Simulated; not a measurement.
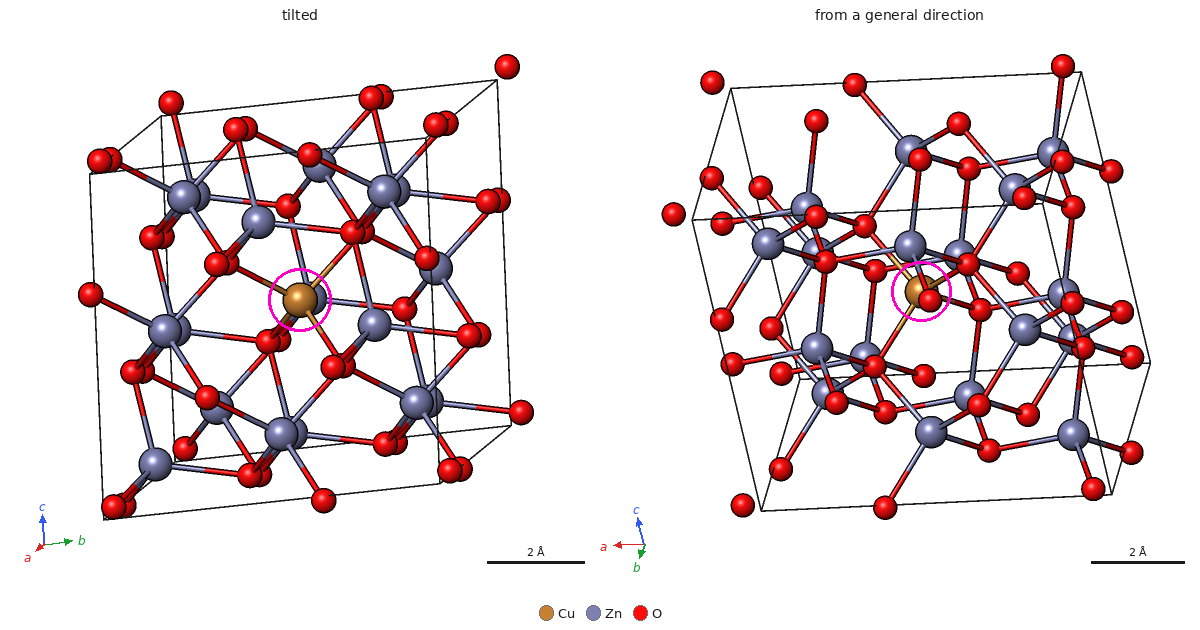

We look at a ball-and-stick model of the crystal slightly off an axis and from a general direction. One supercell is outlined, and atoms on its boundary appear in each equivalent place. The host is ZnO, in a cell of 36 sites, and the cell is neutral. A ring marks the defect's site.

> Describe the defect.

Copper on a zinc site (a substitutional impurity). It is bonded to four O in a tetrahedral arrangement at about 2.0 Å.

Run with an electronic-structure code, DFT PBEsol, scalar-relativistic, plane waves, PAW and these settings: plane waves up to 420 eV, k-point mesh 2×2×2, Gaussian smearing of 0.02 eV, collinear spins.

> Is the defect spin-polarised?

Yes, a net moment of 1.0 μB per cell in this solution.

The atoms were relaxed in the host's cell with the program, DFT PBEsol, scalar-relativistic, plane waves, PAW.

The PBEsol relaxation behind this (36 atoms in its input) took 89 s of wall time on 8 threads of Arm Neoverse N1, with a peak memory of 2 GiB. The machine was shared, so the time is rough. The program was a development build.
